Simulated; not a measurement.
# Hf3N4: what the electrons do

Space group R-3m. The cell comes from a database of computed structures, not from a measurement.

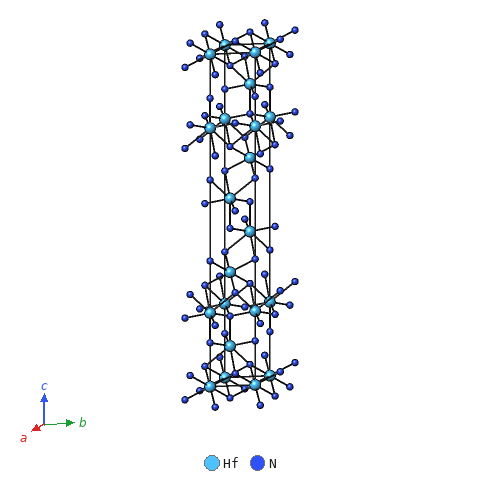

The conventional cell.

```yaml
crystal:
  lattice:
    - [3.40919, 0.00000, 0.00000]
    - [-1.70459, 2.95244, 0.00000]
    - [0.00000, 0.00000, 25.23478]
  atoms:
    - { symbol: Hf, position: [0.66667, 0.33333, 0.55532] }
    - { symbol: Hf, position: [0.33333, 0.66667, 0.88866] }
    - { symbol: Hf, position: [0.00000, 0.00000, 0.22199] }
    - { symbol: Hf, position: [0.00000, 0.00000, 0.77801] }
    - { symbol: Hf, position: [0.66667, 0.33333, 0.11134] }
    - { symbol: Hf, position: [0.33333, 0.66667, 0.44468] }
    - { symbol: Hf, position: [0.66667, 0.33333, 0.33333] }
    - { symbol: Hf, position: [0.33333, 0.66667, 0.66667] }
    - { symbol: Hf, position: [0.00000, 0.00000, 0.00000] }
    - { symbol: N, position: [0.66667, 0.33333, 0.95522] }
    - { symbol: N, position: [0.00000, 0.00000, 0.62189] }
    - { symbol: N, position: [0.33333, 0.66667, 0.28855] }
    - { symbol: N, position: [0.00000, 0.00000, 0.86774] }
    - { symbol: N, position: [0.66667, 0.33333, 0.20107] }
    - { symbol: N, position: [0.33333, 0.66667, 0.53440] }
    - { symbol: N, position: [0.66667, 0.33333, 0.46560] }
    - { symbol: N, position: [0.33333, 0.66667, 0.79893] }
    - { symbol: N, position: [0.00000, 0.00000, 0.13226] }
    - { symbol: N, position: [0.66667, 0.33333, 0.71145] }
    - { symbol: N, position: [0.00000, 0.00000, 0.37812] }
    - { symbol: N, position: [0.33333, 0.66667, 0.04478] }
```

All numbers below come from DFT PBE, scalar-relativistic, plane waves, PAW.

Core electrons are frozen (PAW), so the maps are meaningful between the atoms, not at the nuclei.

Part 1: Bonding charge

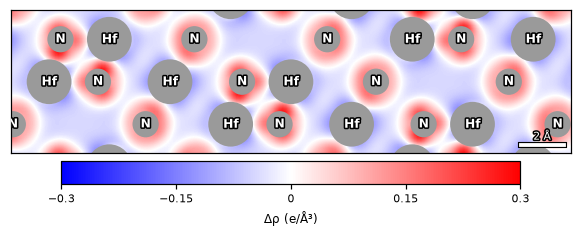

*Density of the crystal less the sum of free-atom densities: a map on the (110) plane of the conventional cell, with grey discs over the atomic cores. Cores are masked to 1.0 Å (Hf) and 0.6 Å (N).*

Q: Describe the bonding charge.

A: Hf–N (2.04 Å): Δρ is +0.1 e/Å³ at the midpoint (inside or at the edge of a masked core, so read it with care).
Hf–Hf (3.41 Å): Δρ is +0.03 e/Å³ at the midpoint.
Over the whole cell, outside the masked cores, the largest gain lies at the edge of the masked core of N, and the largest loss lies at the edge of the masked core of Hf.
In all about 0.33 e an atom is rearranged against the free atoms.
Bader charges: Hf +2.31 and N −1.81 to −1.66 e.

Part 2: States by energy

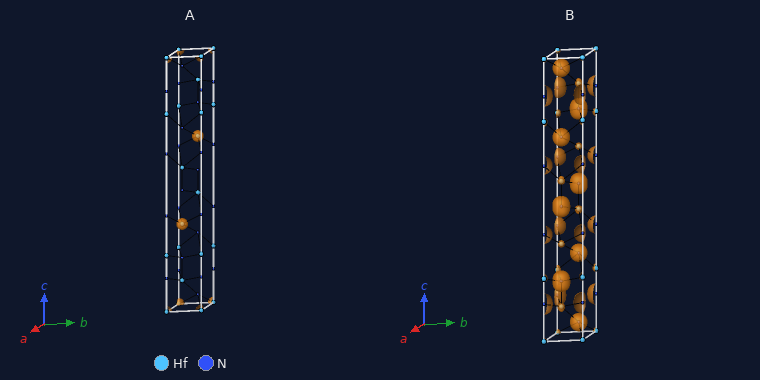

Hf3N4: densities of the states in two energy windows, as isosurfaces (each at a level of its own) in the conventional cell.

Q: The windows, about the valence-band maximum, are −12.40 to −12.04 eV and −6.7 to −4.5 eV. Which panel shows which?

A: Panel A: −12.40 to −12.04 eV, a separate group of bands (semicore or deep states), mainly Hf 4f (over 95 %).
Panel B: −6.7 to −4.5 eV, the lower third of the upper valence band, mainly N 2p (60 %) and Hf 5d (30 %).
The characters are Löwdin shares on a minimal set of atomic orbitals.

Part 3: Change of volume

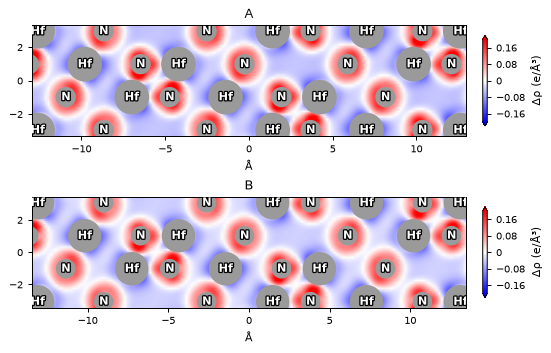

Hf3N4: deformation density on the (110) plane of the conventional cell at two volumes, with the same fractional coordinates and one colour scale. Grey discs cover the cores.

Q: How do the two volumes compare, and how does the bonding charge respond?

A: B is the larger cell: B has 112 % of the volume of A.
- The pressure is 2 GPa in A and −20 GPa in B.
- Bader charges in A: Hf +2.31 and N −1.81 to −1.66 e; in B: Hf +2.33 and N −1.81 to −1.68 e.
- The rearranged charge is 0.33 e an atom in A and 0.34 e in B.
- The scaled cell isn't relaxed: forces reach 1.0 eV/Å.

Part 4: Moving an atom

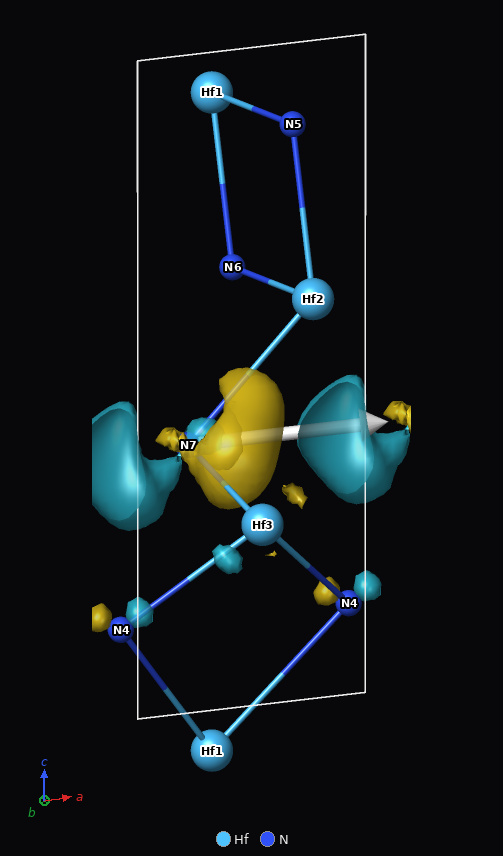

N7 was moved by 0.15 Å along [2 −1 0] in the axes of the cell drawn (arrow, not to scale). Change of the density less the rigid motion of the neutral atom's own density: yellow surfaces at +0.02 and cyan ones at −0.02 e/Å³, in the cell of the calculation (origin moved) seen along the b axis.

Q: How do the electrons respond beyond following the atom?

A: About 0.15 e is rearranged in the cell. Outside the cores the largest gain, 0.04 e/Å³, lies 0.9 Å from a nitrogen nucleus and 1.4 Å from a hafnium one, and the largest loss, 0.06 e/Å³, lies 1.0 Å from a nitrogen nucleus and 1.4 Å from a hafnium one.

Q: What restoring force does the calculation give for this move?

A: The force on it changes by 0.78 eV/Å along the move, against it: a stiffness of about 5.2 eV/Å² for this sublattice shift.

Part 5: Putting it together

Charge passes from Hf (Pauling electronegativity 1.30) to N (3.04), the direction that the scale predicts; the Bader charges fall short of whole formal charges, as they usually do. The two pressures give a mean stiffness −ΔP/Δln V of about 191 GPa over this range, with the atoms held at their fractional positions.

Time and hardware: 4 timed runs behind this (inputs of 7 atoms) needed 17 to 67 s of wall time each, on 2 threads of Intel Xeon 6975P-C (Granite Rapids). Launch command: `dft run input.yaml --threads 2 --pin off --max-ram 4096MiB --backend cpu --events-out ev --progress --plain --runs-dir out`. The hosts were shared, so the times are rough. The program was a development build.
